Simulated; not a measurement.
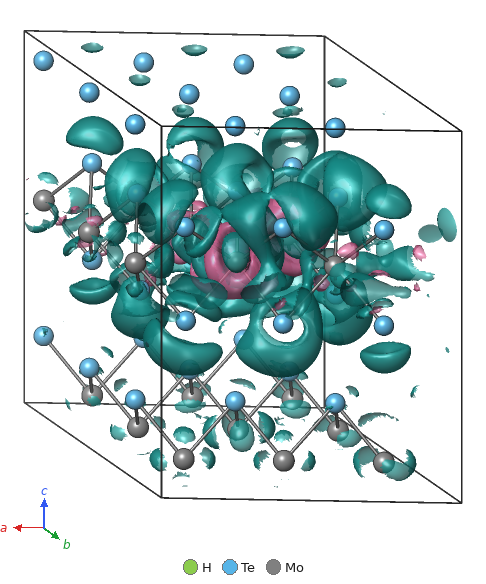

Figure. H on a tellurium site in Te2Mo (54-site supercell, charge −1 at the neutral defect's positions). Change of density from the neutral defect, for each electron added, positive where density is gained: teal surfaces at +0.0015 and pink ones at −0.0015 1/Å³, in the supercell (defect at the centre) seen at an oblique angle (the regions close to the nuclei are left out). Cores are masked to 0.4 Å (H), 0.9 Å (Te) and 1.0 Å (Mo).

Host space group P6_3/mmc; k mesh 3×3×1, Gaussian smearing of 0.05 eV; spin-polarised; the charge is compensated by a uniform background, with no correction for the cell's size. The H atom has relaxed 1.0 Å away from where it was put; distances are from its end position. The defect started at one place with small seeded moments; other sites and spin states weren't tried.

Level of theory: DFT PBE, scalar-relativistic, plane waves, PAW.

In a PAW calculation such maps are meaningful between the atoms, not at the nuclei.

Where does the charge come from or go?

The map is the change of the whole density, so it holds the host's screening as well as the carrier: about 20 % of it stands above the even share that like atoms far from the site hold, and about 10 % lies on the four atoms within 2.4 Å of the site, out of 54.
Shares are sums over atomic cells sized by the Bader volumes.
The moment goes from 1.0 to 1.9 μB.
The moment changes by about one μB, so the electron added is of one spin; this alone doesn't say whether it belongs to the defect or to a host band.

Timing: 4 timed runs behind this (inputs of 54 atoms) needed 36 s to 47 min of wall time each, on 8 threads of Arm Neoverse V1. Launch command: `dft run input.yaml --threads 8 --pin off --max-ram 16384MiB --backend cpu --events-out ev --progress --plain --runs-dir out`. The machines were shared, and the program was a development build.
